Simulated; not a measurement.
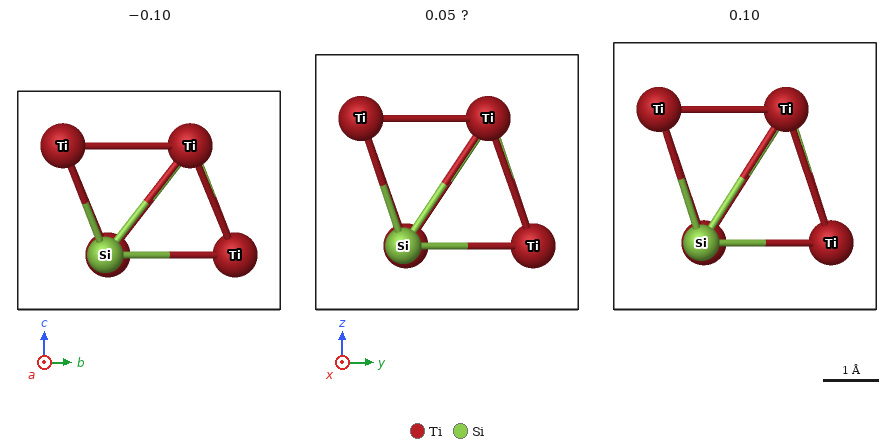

Crystalline Ti₃Si (P6_3/mmc): the cell is strained along z alone, with the atoms kept at their fractional coordinates. x, y and z are the Cartesian axes of the input. The picture is a ball-and-stick view of the cell of the calculation, seen along the a axis.

Level of theory: DFT PBEsol, scalar-relativistic, plane waves, PAW. Set-up: plane-wave cutoff 420 eV; k-point mesh 12 × 12 × 10; occupations gaussian; smearing width 0.15 eV; no spin polarisation. Energies (free energies at the smearing named) are counted from the relaxed crystal.

```csv
strain,E − E(ref) (meV/atom)
−0.100,150.6
−0.075,82.1
−0.050,35.0
−0.025,8.3
0.000,0.0
0.025,7.5
0.050,?
0.075,60.4
0.100,101.5
```

Question: Fill in the missing row.

Answer: A straight line between the two neighbours gives 34.0 meV/atom. A cubic through the four nearest rows (0.000, 0.025, 0.075, 0.100) gives, with Lagrange weights, (−0.1667)(0.0) + (0.6667)(7.5) + (0.6667)(60.4) + (−0.1667)(101.5) = 28.3 meV/atom. The calculation gives 28.3 meV/atom, so the cubic is right to the digits shown and the straight line 5.7 meV/atom too high, as the curve bends upwards here.

The whole profile:

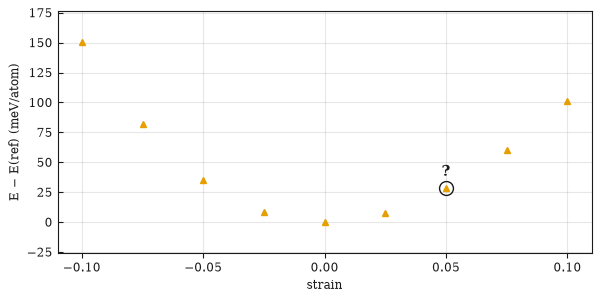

Cost: 9 of the runs behind this (PBEsol single point; inputs of 8 atoms) took 39 to 57 s of wall time each (median 53 s), on 2 threads of Arm Neoverse N1. Launch command: `dft run input.yaml --threads 2 --pin off --max-ram 5120MiB --backend cpu --events-out ev --progress --plain --runs-dir out`. The hosts were shared, and the program was a development build.
